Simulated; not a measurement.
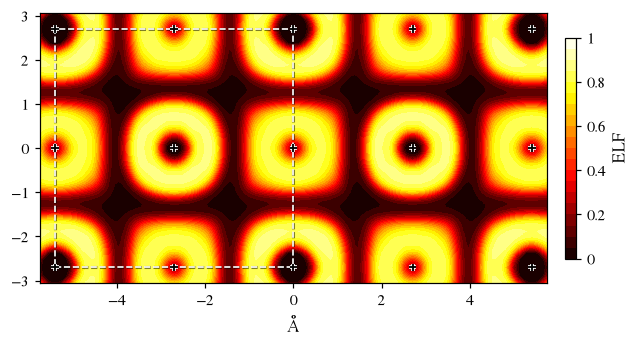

The ELF on a plane through atoms (crosses mark nuclei in the plane).

Computed with an electronic-structure code, DFT PBE, scalar-relativistic, plane waves, PAW.

Candidates:
A. SrSi, a = 4.81 Å, b = 12.92 Å, c = 18.06 Å, α = 90.00°, β = 90.00°, γ = 90.00°. Space group Immm; a structure from a database of computed crystals, not necessarily the ambient phase.
B. AlPd, a = 3.11 Å, b = 3.11 Å, c = 3.11 Å, α = 90.00°, β = 90.00°, γ = 90.00°. Space group Pm-3m; a structure from a database of computed crystals, not necessarily the ambient phase; changed on purpose from its base cell (volume × 1.03); computed pressure about −4 GPa in this cell; computed without spin polarisation.
C. BaSrO2, a = 3.82 Å, b = 3.82 Å, c = 5.40 Å, α = 90.00°, β = 90.00°, γ = 90.00°. Space group P4/mmm; a structure from a database of computed crystals, not necessarily the ambient phase.

**Which candidate gave the map?**

Candidate C: BaSrO2 on the (110) plane of the conventional cell, which holds Ba, Sr and O. Ba–O (2.70 Å): the ELF is about 0.15 at the midpoint: an ionic contact with no shared pair. Sr–O (2.70 Å): the ELF is about 0.05 at the midpoint (an ionic contact with no shared pair).

Wall time of the runs: PBE cell relaxation (4 atoms), 49 s on one thread; PBE single point (2 runs, 2 to 20 atoms), 2.9 s to 22 min each on 1 to 4 threads. They ran on various Arm Neoverse processors. This isn't a like-for-like benchmark. The hosts were shared, so the times are rough. The program was a development build.
